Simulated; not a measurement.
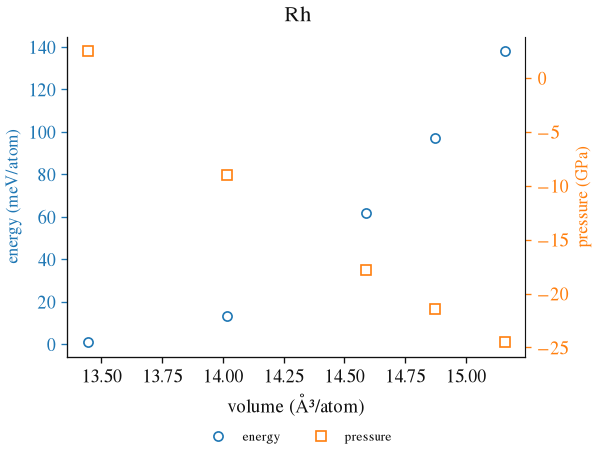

Plotted: energy and pressure against volume for Rh, space group P6_3/mmc (No. 194).

Starting cell:
```
CELL_PARAMETERS angstrom
2.73098 0.00000 0.00000
-1.36549 2.36510 0.00000
0.00000 0.00000 4.42849
ATOMIC_POSITIONS crystal
Rh 0.33333 0.66667 0.25000
Rh 0.66667 0.33333 0.75000
```

Calculation: all-electron LAPW DFT, no spin polarisation; energies at scaled volumes of the given cell, shape and fractions fixed, counted from the fit's minimum, third-order Birch-Murnaghan fit. Level: PBEsol.

k mesh 11×11×6; occupations Fermi–Dirac; smearing width 0.05 eV; potentials all electron LAPW, scalar relativistic; program settings basis error eV/atom 0.001.

The points at volume 13.73 Å³/atom and 14.30 Å³/atom are left out of the plot. What values does the calculation give there?

```json
{"volume (Å³/atom)": "13.73", "energy (meV/atom)": "2", "pressure (GPa)": "-3.62"}
{"volume (Å³/atom)": "14.30", "energy (meV/atom)": "34", "pressure (GPa)": "-13.67"}
```

Caveats: the atomic fractions, and in a volume scan the shape, are frozen while scaling, which makes layered, chain and framework solids too stiff.

Cost: the PBEsol equation of state behind this (2 atoms in its input) took 2.7 min (wall time) on one thread of Intel Xeon at 2.7 GHz. The host was shared, so the time is rough. The program was a development build.
